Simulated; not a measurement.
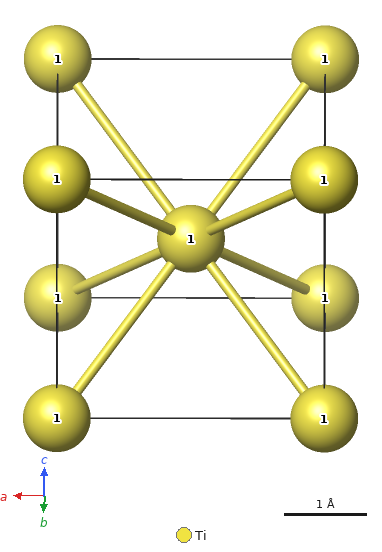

The starting point is a symmetric starting cell of Ti. The picture is a ball-and-stick view of the conventional cell (2 times the calculation's cell), seen from a free direction. Lengths and directions refer to the drawn axes.

Method: DFT PBE, scalar-relativistic, plane waves, PAW. Set-up: plane-wave cutoff 420 eV; k-point mesh 16 × 16 × 16; occupations gaussian; smearing width 0.1 eV; no spin polarisation.

Now this is done to it. The cell is strained by −6.2 % along a and −0.2 % across it (volume −6.5 %), the atoms keeping their fractional coordinates. No relaxation follows. The starting cell wasn't computed here and needn't be at equilibrium, so the pressure needn't be due to the change alone.

What is the effect?

The pressure is 5.0 GPa (not all of it need come from the change, since the unchanged cell can be under pressure at this level too). The principal stresses (compression positive) are 3.7 GPa along a and 5.7 GPa across it. All forces vanish by symmetry. Some distances before and after: Ti–Ti 3.282 → 3.080 Å, Ti–Ti 2.842 → 2.782 Å. The space group (tolerance 0.01 Å) goes from Im-3m (No. 229) to I4/mmm (No. 139).

Drawn alike, the variant:

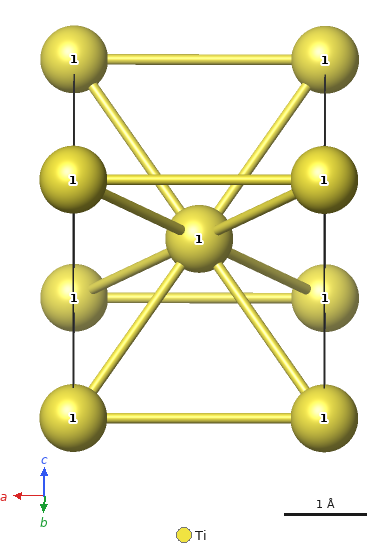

Cost: the PBE single point behind this took 0.97 s of wall time on one thread (processor not recorded). The program was a development build.
